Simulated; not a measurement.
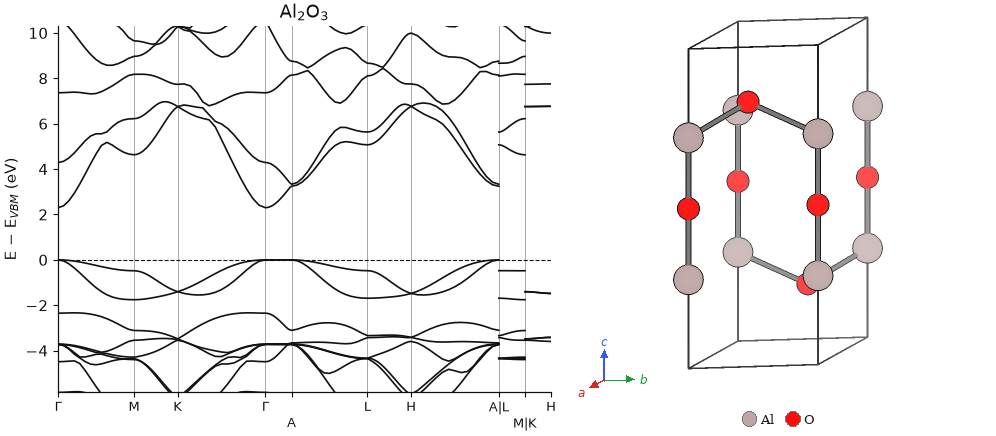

Describe the figure.

Band structure of Al2O3, space group P-3m1, 5 atoms in the cell (a = 3.017 Å, c = 7.575 Å (hexagonal axes)), beside the structure. PBE, built-in PAW, no spin polarisation, no spin-orbit coupling, 7×7×3 k mesh, 420 eV cutoff, Fermi-Dirac smearing of 0.05 eV. Energies are counted from the top of the valence band.

The bands leave a gap. The gap along this path is 2.30 eV and direct: both edges lie at Γ. Two bands meet at the valence-band top at Γ: it is doubly degenerate (spin aside). The top valence band spans 1.5 eV and the lowest conduction band 4.5 eV. The direct gaps are 3.25 eV at A, 8.16 eV at K and 8.25 eV at H.

LDA, GGA and most meta-GGA functionals understate gaps. The usual form of Al2O3 is corundum.

Time and hardware: the PBE band structure behind this (5 atoms in its input) took 1.3 s (wall time) on 2 threads of Intel Xeon 6975P-C (Granite Rapids), with a peak memory of 0.4 GiB. The host was shared, so the time is rough. The program was a development build.
